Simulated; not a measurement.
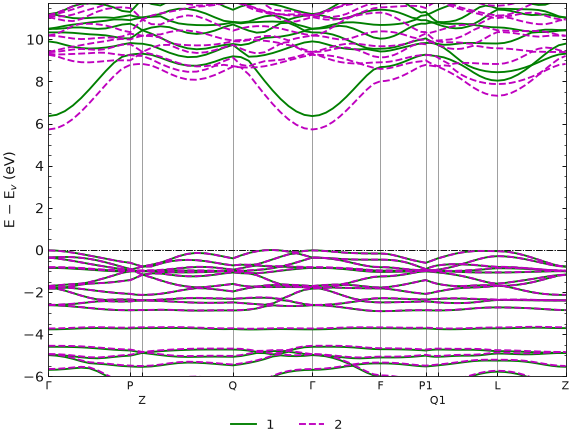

Band structures of SiO$_{2}$, space group R32, 9 atoms in the primitive cell (a = 7.951 Å, c = 7.850 Å (hexagonal axes)), by two methods on the same cell. Each is counted from its own valence-band top.

> Which curve is which? The methods: PBEsol, r2SCAN.

1 is r2SCAN; 2 is PBEsol. r2SCAN gives a gap of 6.36 eV along the path and PBEsol gives a gap of 5.72 eV along the path.

Settings. r2SCAN: built-in PAW, no spin polarisation, no spin-orbit coupling, 5×5×5 k mesh, 500 eV cutoff, Fermi-Dirac smearing of 0.05 eV. PBEsol: built-in PAW, no spin polarisation, no spin-orbit coupling, 5×5×5 k mesh, 420 eV cutoff, Fermi-Dirac smearing of 0.05 eV.

In reduced coordinates of the cell that was run, P is (0.442, −0.558, 0.442), Z is (0.5, −0.5, 0.5), Q is (0.383, 0.383, 0.383), F is (0.5, −0.5, 0), P1 is (0.558, −0.442, −0.442), Q1 is (0.617, −0.383, −0.383) and L is (0.5, 0, 0). Bands are joined in order of energy. The PAW data sets were made with another functional. LDA, GGA and most meta-GGA functionals understate gaps. The usual form of SiO2 is α-quartz.

Wall-clock times with 9 atoms in the input: PBEsol band structure, 22 s on 4 threads of Arm Neoverse V1; r2SCAN band structure, 42 s on 4 threads of Arm Neoverse N1. This isn't a like-for-like benchmark. The hosts were shared, and the program was a development build.
